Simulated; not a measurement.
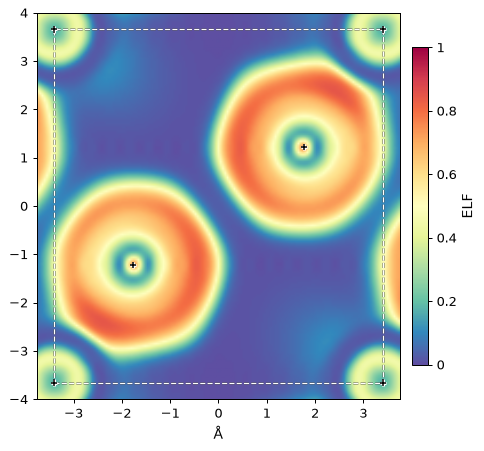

The ELF on a plane through atoms (crosses mark nuclei in the plane).

Level of theory: DFT, HSE06, plane waves, PAW.

Candidates:
A. MgI2, a = 4.22 Å, b = 4.22 Å, c = 6.82 Å, α = 90.00°, β = 90.00°, γ = 120.00°. Space group P-3m1; started from the 1T (CdI2) bulk prototype, which need not be the ambient phase; changed on purpose from its base cell (epitaxial xy strain +1.5%).
B. BPO4, a = 5.98 Å, b = 6.66 Å, c = 4.11 Å, α = 90.00°, β = 133.34°, γ = 90.00°. Space group C2; started from the measured structure prototype, which need not be the ambient phase; changed on purpose from its base cell (uniaxial x strain -5.6%); computed pressure about 3 GPa in this cell.

### Which system is this?

Candidate A: MgI2 on the (110) plane of the conventional cell, which holds Mg and I. Mg–I (2.94 Å): the ELF peaks at about 0.85 in the valence shell of I, 1.4 Å from its nucleus, and falls to about 0.05 next to Mg; a closed-shell, largely ionic contact.

Of two timed runs behind this (HSE06 single point; inputs of 3 to 6 atoms), the shorter took 69 s of wall time and the longer 1.7 min, on 4 threads of Arm Neoverse V1 or Arm Neoverse V2. The hosts were shared with other jobs. The program was a development build.
